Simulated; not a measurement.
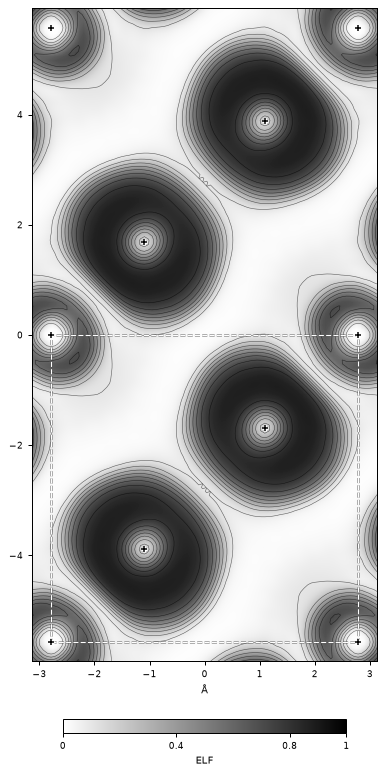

The ELF on a plane through atoms (crosses mark nuclei in the plane).

Method: DFT r2SCAN, scalar-relativistic, plane waves, PAW.

Candidates:
A. InGaP$_{2}$, a = 4.01 Å, b = 4.01 Å, c = 19.76 Å, α = 90.00°, β = 90.00°, γ = 120.00°. Space group R3m; a structure from a database of computed crystals, not necessarily the ambient phase.
B. SnO, a = 3.80 Å, b = 3.80 Å, c = 4.80 Å, α = 90.00°, β = 90.00°, γ = 90.00°. Space group P4/nmm; a structure from a database of computed crystals, not necessarily the ambient phase.
C. TiCl$_{2}$, a = 5.58 Å, b = 5.58 Å, c = 3.72 Å, α = 90.00°, β = 90.00°, γ = 90.00°. Space group P4₂/mnm; started from the rutile prototype, which need not be the ambient phase; not relaxed (largest force 0.6 eV/Å); computed pressure about 5 GPa in this cell; computed without spin polarisation.

Q: Which candidate gave the map?

A: Candidate C: TiCl$_{2}$ on the (001) plane of the conventional cell, which holds Ti and Cl. Ti–Cl (2.39 Å): the ELF peaks at about 0.90 in the valence shell of Cl, 0.7 Å from its nucleus, and is about 0.35 at the midpoint.

Of two of the runs behind this (inputs of 4 to 6 atoms), the shorter took 82 s of wall time and the longer 4.2 min, on one thread of Intel Xeon at 2.5 GHz (Skylake/Cascade Lake). For example: r2SCAN single point, 82 s. The hosts were shared, so the times are rough. The program was a development build.
